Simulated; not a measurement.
**ScCuS2: further runs on the relaxed cell**

Aim: for ScCuS2, repeat the electronic structure at other levels of theory.

Computed with an electronic-structure code (DFT PBE, scalar-relativistic, plane waves, PAW, unless a step's input says otherwise).

## (1) Starting point

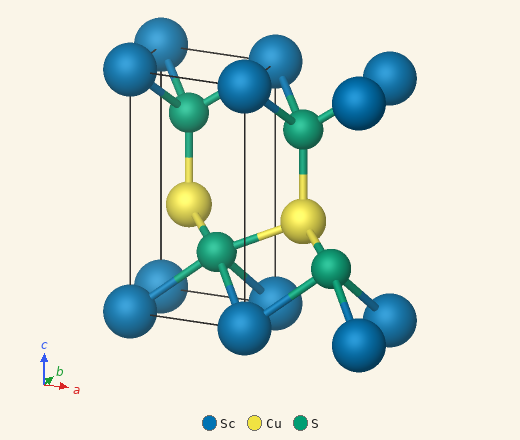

The starting structure, seen slightly off an axis (scandium blue, copper yellow, sulfur teal). 2×1×1 cells are drawn. Atoms on the faces are drawn again on the opposite ones.

Coordinates:

```cif
data_structure
_symmetry_space_group_name_H-M 'P3m1'
_symmetry_Int_Tables_number 156
_cell_length_a 3.7539
_cell_length_b 3.7539
_cell_length_c 6.0167
_cell_angle_alpha 90.000
_cell_angle_beta 90.000
_cell_angle_gamma 120.000
_cell_volume 73.42
loop_
_atom_site_label
_atom_site_type_symbol
_atom_site_symmetry_multiplicity
_atom_site_Wyckoff_symbol
_atom_site_fract_x
_atom_site_fract_y
_atom_site_fract_z
_atom_site_occupancy
Sc1 Sc 1 a 0.00000 0.00000 0.00258 1
Cu1 Cu 1 b 0.33333 0.66667 0.40011 1
S1 S 1 b 0.33333 0.66667 0.77901 1
S2 S 1 c 0.66667 0.33333 0.26111 1
```

It is the result of an earlier relaxation at this level (volume 18.36 Å³/atom; gap on the mesh: 0.90 eV).

## (2) Level of theory: r2SCAN

The input, input.yaml:

```yaml
crystal:
  lattice:
    - [3.7538600399, 0.0, 0.0]
    - [-1.8769300199, 3.2509381568, 0.0]
    - [0.0, 0.0, 6.0166787605]
  atoms:
    - { symbol: Sc, position: [0.0, 0.0, 0.0025774001] }
    - { symbol: Cu, position: [0.3333333333, 0.6666666667, 0.4001086426], spin: 1.0 }
    - { symbol: S, position: [0.3333333333, 0.6666666667, 0.7790062329] }
    - { symbol: S, position: [0.6666666667, 0.3333333333, 0.2611077243] }
basis:
  ecutwfc: 500
kpoints:
  mp_grid: { grid: [9, 9, 6] }
  band_path:
    path:
      - [[0.0, 0.0, 0.0], [0.5, 0.0, 0.0], [0.33333333, 0.33333333, 0.0], [0.0, 0.0, 0.0], [0.0, 0.0, 0.5], [0.5, 0.0, 0.5], [0.33333333, 0.33333333, 0.5], [0.0, 0.0, 0.5]]
      - [[0.5, 0.0, 0.5], [0.5, 0.0, 0.0]]
      - [[0.33333333, 0.33333333, 0.5], [0.33333333, 0.33333333, 0.0]]
    npoints: 14
hamiltonian:
  xc: r2scan
scf:
  occupations: { method: gaussian, width: 0.02 }
  n_extra_bands: 10
output:
  forces: true
  stress: true
  eigenvalues: true
  populations: true
  dos: { projected: true, de: 0.02, nscf_kmesh: { grid: [14, 14, 9] } }
  bader: true
  write_density: true
  write_potential: true
  elf: true
  volumetric_format: npy
magnetization:
  spin_polarized: true
```

On the command line:

```console
$ dft run input.yaml --threads 1 --pin off --max-ram 2560MiB --backend cpu --events-out ev --progress --plain --runs-dir out
```

Standard output:

```text
Warning: RAYON_NUM_THREADS=1 ignored (pool sized by the plan → 1); use --threads N
scf.n_extra_bands = 10 over 21 filled bands (N_el = 42.0): the run solves 31 bands
Engine: dft, aarch64-unknown-linux-gnu
Pseudopotentials: kind: paw
Pseudopotential: Sc, paw, valence charge 11, recommended cutoff 500 eV (meta_gga), Sc.paw
Pseudopotential: Cu, paw, valence charge 19, recommended cutoff 500 eV (meta_gga), Cu.paw
Pseudopotential: S, paw, valence charge 6, recommended cutoff 500 eV (meta_gga), S.paw
Functional definition: r2SCAN
  parameter k0 = 0.174
  parameter k1 = 0.065
  parameter a1 = 4.9479
  exchange = r2scan_x(k0 = k0, k1 = k1, a1 = a1)
  correlation = r2scan_c
Crystal: 4 atoms, lattice volume = 73.425 Å³
Basis set: ecut = 500 eV, 1809 PW (Γ), exchange–correlation on 120×120×180 points (64 copies of the dense FFT grid, shifted against one another)
Bands: 31, of which v1, the nominal top of the filled ones, is band 21 counted from 1 (20 counted from 0)
Symmetry: 6 space group operations
Space group: P3m1 (ITA 156), of the structure as read, at distance tolerance 4.2e-5 Å
Magnetic group: BNS 156.49 (UNI 1279), of the structure as read, at distance tolerance 4.2e-5 Å
k-points: 62 of 486 (time reversal used)
Non-local potential: Sc, projectors of the file, l = 0: 3, l = 1: 2, l = 2: 3, l = 3: 1
Non-local potential: Cu, projectors of the file, l = 0: 3, l = 1: 2, l = 2: 3, l = 3: 1
Non-local potential: S, projectors of the file, l = 0: 2, l = 1: 2, l = 2: 2
PAW form: soft (Blöchl's): semilocal exchange-correlation on the pseudo side does not see the compensation charge
PAW frozen core: Sc, regenerated for the run's functional (the file was generated under x = pbe(κ = 0.804, μ = 0.2195149727645171), c = pbe(β = 0.06672455060314922))
PAW frozen core: Cu, regenerated for the run's functional (the file was generated under x = pbe(κ = 0.804, μ = 0.2195149727645171), c = pbe(β = 0.06672455060314922))
PAW frozen core: S, regenerated for the run's functional (the file was generated under x = pbe(κ = 0.804, μ = 0.2195149727645171), c = pbe(β = 0.06672455060314922))
PAW one-centre angular grid: Sc, 590 points (default); XC on 160 Gauss nodes
PAW one-centre angular grid: Cu, 590 points (default); XC on 160 Gauss nodes
PAW one-centre angular grid: S, 302 points (default); XC on 160 Gauss nodes
Initial density: superposition of atomic densities (chi_scale 0.1, normalization cell, long waves kept (reshape's long-wave potential 0.06 eV rms))
Starting moments: Σ|m| = 1 μB on 1 of 4 sites
Initial wavefunctions: pseudopotential atomic-orbital guess
Functional: x = r2scan, c = r2scan; τ floored in thin density (d = 2e-4 eV/Å³)
SCF iter   1: F=—  HF=-10592.878839 eV  |F-HF|=—  |Δ(HF+E_count)|=         —  Δρ=2.41e-1 (↑1.31e-1 ↓2.41e-1)  dr2=1.38e2  dr2_τ=2.45e-1  dr2_m=2.33e0  M=1.892 μB ∫|m|=2.142 μB  β_m=1.00  ethr=3.10e-3  ⟨swp⟩=5.9  Hψ=16272  notcnv=0
preconditioner: auto → Kerker (q_TF=auto, 2.486 Å⁻¹)  [metal: Δε(μ)=0.005 eV  Ē_g=8.524 eV  σ=0.020 eV  W_gap=0.13  n_scr=22 (ndim 8)  ℏωp=22.1 eV  f_vac=0.001  D(μ)=6.88/eV (n_scr^D=96)]
spin=Collinear: Kerker preconditioning applied to the charge; magnetization (m = ρ↑ − ρ↓) channel mixes plain (no charge-response kernel on spin).
SCF iter   2: F=—  HF=-10593.868378 eV  |F-HF|=—  |Δ(HF+E_count)|=   9.90e-1  Δρ=2.12e-1 (↑3.77e-2 ↓2.12e-1)  dr2=1.71e1  dr2_τ=1.83e-1  dr2_m=8.43e0  M=0.000 μB ∫|m|=0.123 μB  β_m=0.30  ethr=3.10e-3  ⟨swp⟩=3.7  Hψ=10604  notcnv=0  defer=448  κ⁻¹=1.0e0(r=1)
preconditioner: auto → Resta (q_TF=auto, 2.486 Å⁻¹)  ε∞=4.5  [insulator: Δε(μ)=2.534 eV  Ē_g=11.758 eV  σ=0.020 eV  W_gap=1.00  n_scr=22 (ndim 8)  ℏωp=22.1 eV  f_vac=0.000  D(μ)=0.00/eV (n_scr^D=0)  ε∞_Penn≈4.5]
spin=Collinear: Resta preconditioning applied to the charge; magnetization (m = ρ↑ − ρ↓) channel mixes plain (no charge-response kernel on spin).
SCF iter   3: F=—  HF=-10588.959296 eV  |F-HF|=—  |Δ(HF+E_count)|=    4.91e0  Δρ=1.14e-1 (↑4.33e-2 ↓1.14e-1)  dr2=3.25e0  dr2_τ=2.97e-2  dr2_m=3.84e0  M=0.000 μB ∫|m|=0.171 μB  β_m=0.30  ethr=3.10e-3  ⟨swp⟩=3.0  Hψ=9839  notcnv=0  defer=471  κ⁻¹=7.4e-3(r=2)
SCF iter   4: F=—  HF=-10589.019342 eV  |F-HF|=—  |Δ(HF+E_count)|=   6.00e-2  Δρ=5.67e-2 (↑4.93e-2 ↓5.67e-2)  dr2=3.07e-1  dr2_τ=1.17e-2  dr2_m=1.83e0  M=0.000 μB ∫|m|=0.191 μB  β_m=0.30  ethr=3.10e-3  ⟨swp⟩=2.2  Hψ=7767  notcnv=0  defer=499  κ⁻¹=2.0e-4(r=3)
SCF iter   5: F=—  HF=-10589.273908 eV  |F-HF|=—  |Δ(HF+E_count)|=   2.55e-1  Δρ=4.91e-2 (↑2.89e-2 ↓4.91e-2)  dr2=2.41e-1  dr2_τ=7.41e-3  dr2_m=1.01e0  M=0.000 μB ∫|m|=0.129 μB  β_m=0.30  ethr=7.30e-4  ⟨swp⟩=2.3  Hψ=7333  notcnv=0  defer=511  κ⁻¹=2.1e-5(r=4)
SCF iter   6: F=—  HF=-10589.338007 eV  |F-HF|=—  |Δ(HF+E_count)|=   6.41e-2  Δρ=3.03e-2 (↑2.57e-2 ↓3.03e-2)  dr2=3.56e-2  dr2_τ=3.24e-3  dr2_m=5.23e-1  M=0.000 μB ∫|m|=0.111 μB  β_m=0.30  ethr=5.75e-4  ⟨swp⟩=2.0  Hψ=5313  notcnv=0  defer=516  κ⁻¹=6.9e-6(r=5)
SCF iter   7: F=—  HF=-10589.391863 eV  |F-HF|=—  |Δ(HF+E_count)|=   5.39e-2  Δρ=2.22e-2 (↑1.87e-2 ↓2.22e-2)  dr2=1.31e-2  dr2_τ=1.74e-3  dr2_m=2.82e-1  M=0.000 μB ∫|m|=0.087 μB  β_m=0.30  ethr=8.48e-5  ⟨swp⟩=2.5  Hψ=7607  notcnv=0  defer=516
Mixer restart at iter 7: flushing history
spin-set hold released at iteration 7 (site moments contracting): the magnetisation degrees of freedom join the quasi-Newton model from the next iteration; the mixer history was flushed
SCF iter   8: F=—  HF=-10589.417586 eV  |F-HF|=—  |Δ(HF+E_count)|=   2.57e-2  Δρ=1.64e-2 (↑1.64e-2 ↓1.35e-2)  dr2=4.07e-3  dr2_τ=9.11e-4  dr2_m=1.50e-1  M=0.000 μB ∫|m|=0.072 μB  β_m=0.30  ethr=3.13e-5  ⟨swp⟩=2.2  Hψ=5998  notcnv=0  defer=516  κ⁻¹=1.0e0(r=1)
SCF iter   9: F=—  HF=-10589.443679 eV  |F-HF|=—  |Δ(HF+E_count)|=   2.61e-2  Δρ=8.35e-3 (↑5.78e-3 ↓8.35e-3)  dr2=4.04e-3  dr2_τ=2.45e-4  dr2_m=3.36e-2  M=0.000 μB ∫|m|=0.042 μB  β_m=0.30  ethr=9.69e-6  ⟨swp⟩=2.0  Hψ=6728  notcnv=0  defer=516  κ⁻¹=6.1e-1(r=2)
SCF iter  10: F=—  HF=-10589.448917 eV  |F-HF|=—  |Δ(HF+E_count)|=   5.24e-3  Δρ=6.33e-4 (↑6.33e-4 ↓2.73e-4)  dr2=3.87e-4  dr2_τ=7.78e-7  dr2_m=7.79e-5  M=0.000 μB ∫|m|=0.017 μB  β_m=0.30  ethr=9.63e-6  ⟨swp⟩=2.1  Hψ=6927  notcnv=0  defer=516  κ⁻¹=1.6e-3(r=3)
SCF iter  11: F=—  HF=-10589.449057 eV  |F-HF|=—  |Δ(HF+E_count)|=   1.40e-4  Δρ=2.05e-4 (↑2.05e-4 ↓1.88e-4)  dr2=2.49e-5  dr2_τ=2.05e-7  dr2_m=2.06e-5  M=0.000 μB ∫|m|=0.012 μB  β_m=0.30  ethr=9.22e-7  ⟨swp⟩=1.5  Hψ=4286  notcnv=0  defer=516  κ⁻¹=2.0e-4(r=4)
SCF iter  12: F=—  HF=-10589.449162 eV  |F-HF|=—  |Δ(HF+E_count)|=   1.05e-4  Δρ=1.33e-4 (↑1.33e-4 ↓1.22e-4)  dr2=1.02e-5  dr2_τ=9.89e-8  dr2_m=9.00e-6  M=0.000 μB ∫|m|=0.008 μB  β_m=0.30  ethr=5.93e-8  ⟨swp⟩=2.0  Hψ=5878  notcnv=0  defer=516  κ⁻¹=3.2e-5(r=5)
SCF iter  13: F=—  HF=-10589.449233 eV  |F-HF|=—  |Δ(HF+E_count)|=   7.10e-5  Δρ=7.27e-5 (↑7.07e-5 ↓7.27e-5)  dr2=9.15e-6  dr2_τ=2.79e-8  dr2_m=8.96e-7  M=0.000 μB ∫|m|=0.002 μB  β_m=0.30  ethr=2.43e-8  ⟨swp⟩=2.5  Hψ=6061  notcnv=0  defer=516  κ⁻¹=7.2e-7(r=6)
SCF iter  14: F=—  HF=-10589.449233 eV  |F-HF|=—  |Δ(HF+E_count)|=   2.13e-7  Δρ=4.03e-5 (↑3.24e-5 ↓4.03e-5)  dr2=2.05e-6  dr2_τ=9.46e-9  dr2_m=3.61e-7  M=0.000 μB ∫|m|=0.001 μB  β_m=0.30  ethr=2.18e-8  ⟨swp⟩=1.5  Hψ=3510  notcnv=0  defer=516  κ⁻¹=5.4e-7(r=7)
SCF iter  15: F=—  HF=-10589.449234 eV  |F-HF|=—  |Δ(HF+E_count)|=   1.49e-7  Δρ=1.72e-5 (↑1.31e-5 ↓1.72e-5)  dr2=4.33e-7  dr2_τ=8.19e-10  dr2_m=1.21e-8  M=0.000 μB ∫|m|=0.000 μB  β_m=0.30  ethr=4.87e-9  ⟨swp⟩=2.0  Hψ=4894  notcnv=0  defer=516  κ⁻¹=5.7e-8(r=8)
SCF iter  16: F=—  HF=-10589.449234 eV  |F-HF|=—  |Δ(HF+E_count)|=   2.39e-7  Δρ=9.52e-6 (↑6.48e-6 ↓9.52e-6)  dr2=1.20e-7  dr2_τ=3.23e-10  dr2_m=4.84e-9  M=0.000 μB ∫|m|=0.000 μB  β_m=0.30  ethr=1.03e-9  ⟨swp⟩=2.1  Hψ=5323  notcnv=0  defer=516  κ⁻¹=4.1e-8(r=8)
SCF iter  17: F=—  HF=-10589.449234 eV  |F-HF|=—  |Δ(HF+E_count)|=   2.46e-8  Δρ=6.00e-6 (↑5.57e-6 ↓6.00e-6)  dr2=7.07e-8  dr2_τ=8.69e-11  dr2_m=7.62e-10  M=0.000 μB ∫|m|=0.000 μB  β_m=0.30  ethr=2.38e-10  ⟨swp⟩=13.8  Hψ=23977  notcnv=0  κ⁻¹=1.3e-8(r=8)
SCF iter  18: F=—  HF=-10589.449234 eV  |F-HF|=—  |Δ(HF+E_count)|=   9.35e-9  Δρ=1.89e-6 (↑1.75e-6 ↓1.89e-6)  dr2=6.64e-9  dr2_τ=1.35e-11  dr2_m=2.68e-10  M=0.000 μB ∫|m|=0.000 μB  β_m=0.30  ethr=1.68e-10  ⟨swp⟩=7.0  Hψ=16689  notcnv=0  κ⁻¹=6.1e-7(r=8)
SCF iter  19: F=-10589.449234 eV  HF=-10589.449234 eV  |F-HF|=2.55e-10  |Δ(HF+E_count)|=  9.86e-10  Δρ=5.68e-7 (↑5.68e-7 ↓5.17e-7)  dr2=4.40e-10  dr2_τ=1.43e-12  dr2_m=3.79e-11  M=0.000 μB ∫|m|=0.000 μB  ethr=1.58e-11  ⟨swp⟩=6.5  Hψ=15963  notcnv=0
SCF 1 converged in 19 iterations: F = -10589.449234 eV  dr2 = 4.40e-10
WARN: the starting moments were not kept: the SCF closed with an absolute magnetisation of 1.1e-5 μB, where they sum to 1 μB in size (1 site). That is at most 0.1 of that sum. Measured as dr2_m measures the in/out step, that magnetisation stands 1.2e-11 eV from none, at or under the dr2_threshold of 1.0e-7 eV: it is no larger than a step whose dr2_m would equal this threshold. The system may hold no moment; this SCF shows only that its start led to no more than that. To try another start: raise the starting moments (crystal.atoms[].spin, magnetization.per_species, magnetization.initial_magnetization, or on a non-collinear deck that types none of these the spinor_matrix: blocks that start its atoms; where the total moment is fixed, keep their sum and leave initial_magnetization as it is; typed ones take the place of any that the run laid by itself, positive ones on a crystal's lanthanoids without a Hubbard term where scf.initial_density.shell_occupations: [] is typed) or, if the notice of its spin-set hold's release reads "site moments contracting" or "site moments show no strong build", lengthen the hold (scf.mixing.spin_hold: { on: { confirm: 4 } }). Each may lead to a state that holds a moment. A second SCF, from the converged charge density, with the starting moments and any scf.initial_density.shell_occupations laid on it anew, would have followed, and was not run: the deck does not ask for one (magnetization.retry_lost_moments is false, the default). To let it run, set magnetization.retry_lost_moments: true and run the deck again, where that key's refused combinations let it; where memory then withholds it, that run's warning says so.
this state was not tested for a lower state beside it, because the mixer in use, unlike msr1, does not test its closes by its own steps (another_mixer; see scf.mixing.algorithm and scf.lower_state_search)
NSCF: frozen V_eff on 129 k-points
NSCF: frozen V_eff on 184 k-points
SCF converged after 19 iterations
Magnetization: 0.0000 μB (21.0000 up, 21.0000 down)
Absolute magnetization: 0.0000 μB (∫|ρ↑−ρ↓|, with the PAW one-centre terms)
Spin contamination: 0.0000 ħ² per cell (⟨S²⟩ above its minimum at these occupations)
Per-site moments (μB) at R_I (Å): [(-9.191806080430702e-7, 1.0522065203739936), (-7.298680387586518e-7, 0.9403783471345895), (1.4483013966803309e-6, 0.9403783471345895), (1.0222105104207362e-6, 0.9582609114096357)]
Free energy (F): -10589.449234 eV
Harris-Foulkes:  -10589.449234 eV  (|F-HF|=2.55e-10)
Internal energy: -10589.449234 eV  (E = F + TS)
E sigma→0 (E₀):  -10589.449234 eV
Fermi energy:    9.597531 eV
--- Per-component energies (eV) ---
  E_band       = -684.315822
  E_kinetic    = 777.033789
  E_local      = -6978.979165  (includes V_loc(G=0)·N_el)
  E_nonlocal   = 539.470643
  E_hartree    = 3021.774318
  E_xc         = -369.199002
  E_vxc        = -457.084100  (∫ρ·V_xc dr)
  E_paw        = -3867.734470  (= ΣΔE_a)
  E_vpaw       = -635.107279  (= ΣTr[D̂ρ^β])
  E_aug_tail   = 0.000153  (compensation charges beyond the density's cutoff)
  E_vtau       = 26.803293  (kinetic-family band-sum trace: ∫τ·v_τ [+ j·A + Jᵃ·Aᵃ] dr)
  E_ewald      = -3711.056367
  E_core_change = -0.759133  (= ΣΔE_core)
  E_smearing   = -0.000000  (= −TS)
  E_closure    = -0.000000  (closes the sum)
  Σ components = -10589.449234   (vs F -10589.449234, Δ=0.00e0)
--- Forces (eV/Å), atoms counted from 1 ---
  atom   1  Sc     0.00000000    -0.00000000    -0.03547838
  atom   2  Cu    -0.00000000     0.00000000     0.05003379
  atom   3  S      0.00000000    -0.00000000    -0.01914673
  atom   4  S     -0.00000000     0.00000000     0.00460180
  max |Σ_I F_I| component: 1.05e-5 eV/Å
--- Stress (GPa, compression-positive) ---
       -1.274800      -0.000000       0.000000
       -0.000000      -1.274800      -0.000000
        0.000000      -0.000000      -1.185099
  P = ⅓ Tr σ = -1.2449 GPa (-12.449 kbar)
--- Band table (eV; the first three rows and the last of 124) ---
  k-point 0 ↑: bands = ["-106.6983", "-62.5547", "-62.5474", "-62.5474", "-43.0378", "-20.6997", "-20.6171", "-20.6171", "-5.7062", "-4.0255", "3.0755", "4.5849", "4.5849", "5.6435", "6.3990", "6.3990", "6.9298", "6.9298", "8.8824", "9.0295", "9.0295", "10.7663", "10.7663", "10.9046", "11.9908", "12.4409", "12.4409", "14.2097", "16.4745", "16.4745", "18.4247"]
[... 3 lines left out ...]
--- Löwdin populations: 4 sites ---
  site symbol       q [e]    m [muB]
     0     Sc     10.1461    -0.0000
     1     Cu     18.3403    -0.0000
     2      S      6.5899     0.0000
     3      S      6.6810     0.0000
  spilling = 0.005780 (of n_electrons = 42.000000)
--- Bader charges: 4 sites ---
  site symbol  charge [e]  shift [e]    m [muB]
     0     Sc      1.8438     0.0005     0.0000
     1     Cu      0.5478     0.0002     0.0000
     2      S     -1.1920     0.0000     0.0000
     3      S     -1.1996     0.0003     0.0000
  estimated error of the sums over rays = 4.8e-4 e
```

Wall time 5.2 min (1 thread of Arm Neoverse V1, shared host); peak memory 0.82 GiB.

Per atom:

```csv
atom,Löwdin electrons,Bader charge (e),Bader volume (Å³)
Sc1,10.15,+1.84,10.2
Cu2,18.34,+0.55,13.3
S3,6.59,-1.19,27.1
S4,6.68,-1.20,22.8
```

The Löwdin counts miss 0.24 of the 42 electrons, which the atomic orbitals do not span, so they are no charges.

From bands.tsv, the levels nearest the gap at the path's corners, in eV from the valence-band top:

| point | band 20 up | band 20 dn | band 21 up | band 21 dn | band 22 up | band 22 dn | band 23 up | band 23 dn |
| --- | --- | --- | --- | --- | --- | --- | --- | --- |
| Γ | 0.00 | 0.00 | 0.00 | 0.00 | 1.74 | 1.74 | 1.74 | 1.74 |
| M | -1.75 | -1.75 | -1.28 | -1.28 | 1.39 | 1.39 | 2.78 | 2.78 |
| K | -1.47 | -1.47 | -1.24 | -1.24 | 2.13 | 2.13 | 2.54 | 2.54 |
| Γ | 0.00 | 0.00 | 0.00 | 0.00 | 1.74 | 1.74 | 1.74 | 1.74 |
| A | -0.46 | -0.46 | -0.46 | -0.46 | 1.68 | 1.68 | 1.68 | 1.68 |
| L | -0.95 | -0.95 | -0.87 | -0.87 | 1.11 | 1.11 | 2.73 | 2.73 |
| H | -1.35 | -1.35 | -1.32 | -1.32 | 2.17 | 2.17 | 2.21 | 2.21 |
| A | -0.46 | -0.46 | -0.46 | -0.46 | 1.68 | 1.68 | 1.68 | 1.68 |
| L | -0.95 | -0.95 | -0.87 | -0.87 | 1.11 | 1.11 | 2.73 | 2.73 |
| M | -1.75 | -1.75 | -1.28 | -1.28 | 1.39 | 1.39 | 2.78 | 2.78 |
| H | -1.35 | -1.35 | -1.32 | -1.32 | 2.17 | 2.17 | 2.21 | 2.21 |
| K | -1.47 | -1.47 | -1.24 | -1.24 | 2.13 | 2.13 | 2.54 | 2.54 |

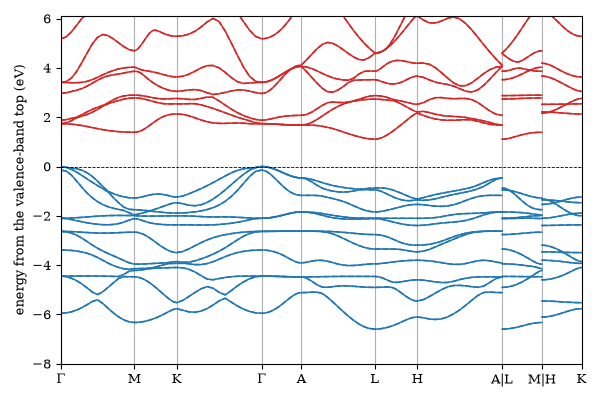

Bands along the path; filled bands blue, empty bands red. Spin down is dashed. Deeper bands lie below the window drawn.

Counts of states by energy window (eV from the valence-band top), total and by projection:

| from | to | total | Sc 3d | Cu 3d | S 3p |
| --- | --- | --- | --- | --- | --- |
| -6 | -5 | 1.44 | 0.10 | 0.16 | 0.98 |
| -5 | -4 | 3.88 | 0.26 | 0.81 | 2.63 |
| -4 | -3 | 3.68 | 0.31 | 0.99 | 2.26 |
| -3 | -2 | 5.13 | 0.37 | 3.27 | 1.40 |
| -2 | -1 | 4.89 | 0.29 | 3.35 | 1.04 |
| -1 | 0 | 2.04 | 0.12 | 1.08 | 0.77 |
| 0 | 1 | 0.00 | 0.00 | 0.00 | 0.00 |
| 1 | 2 | 2.04 | 1.64 | 0.08 | 0.16 |
| 2 | 3 | 3.97 | 3.43 | 0.04 | 0.27 |
| 3 | 4 | 3.54 | 2.21 | 0.03 | 0.60 |
| 4 | 5 | 1.11 | 0.39 | 0.01 | 0.16 |
| 5 | 6 | 1.79 | 0.16 | 0.01 | 0.19 |
| 6 | 7 | 1.75 | 0.11 | 0.01 | 0.15 |

A further 21 or so states lie below the table's range.

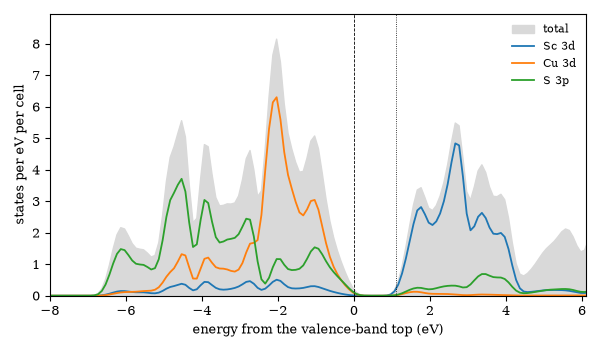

Total and projected density of states, smoothed over about 0.40 eV. The dotted line marks the lowest empty level found on the path.

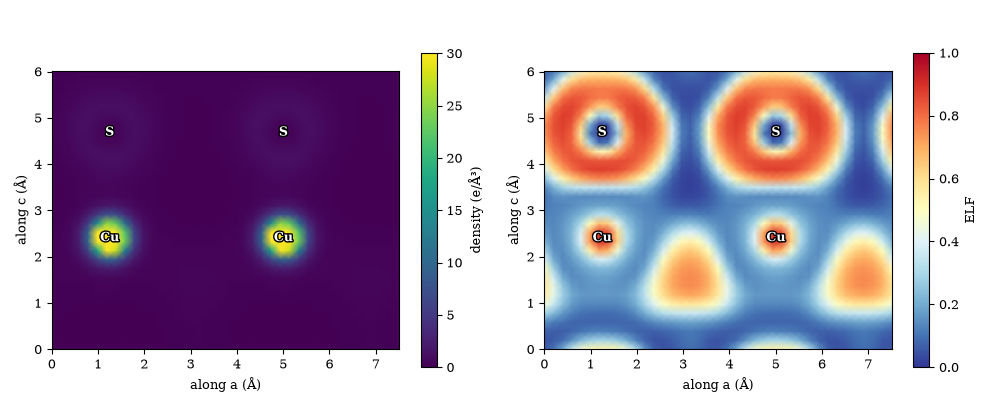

Density (left) and ELF (right) in a lattice plane of the grid's cell (edges 3.75 and 6.02 Å, at 0.667 of the third edge), which holds Cu and S. Only atoms in the plane are labelled; the density scale stops at 30.06 e/Å³. Both are smooth fields of the valence electrons: close to the nuclei they are not physical.

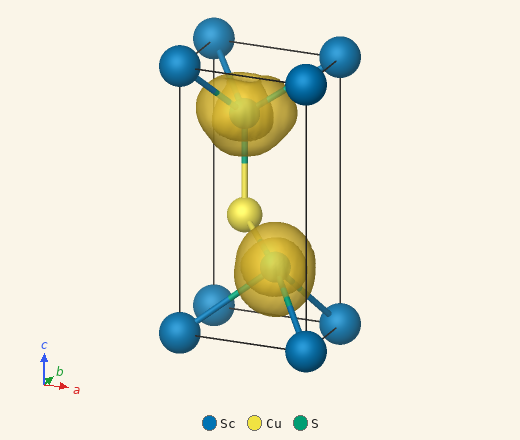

Surface of ELF = 0.82, drawn in one cell.

The highest ELF values outside the cores: 0.90 on the S–Sc line, 0.9 Å from S; 0.88 on the S–Cu line, 0.8 Å from S; 0.86 in the shell around S, 0.8 Å from S.

[end of part 1 of 3]
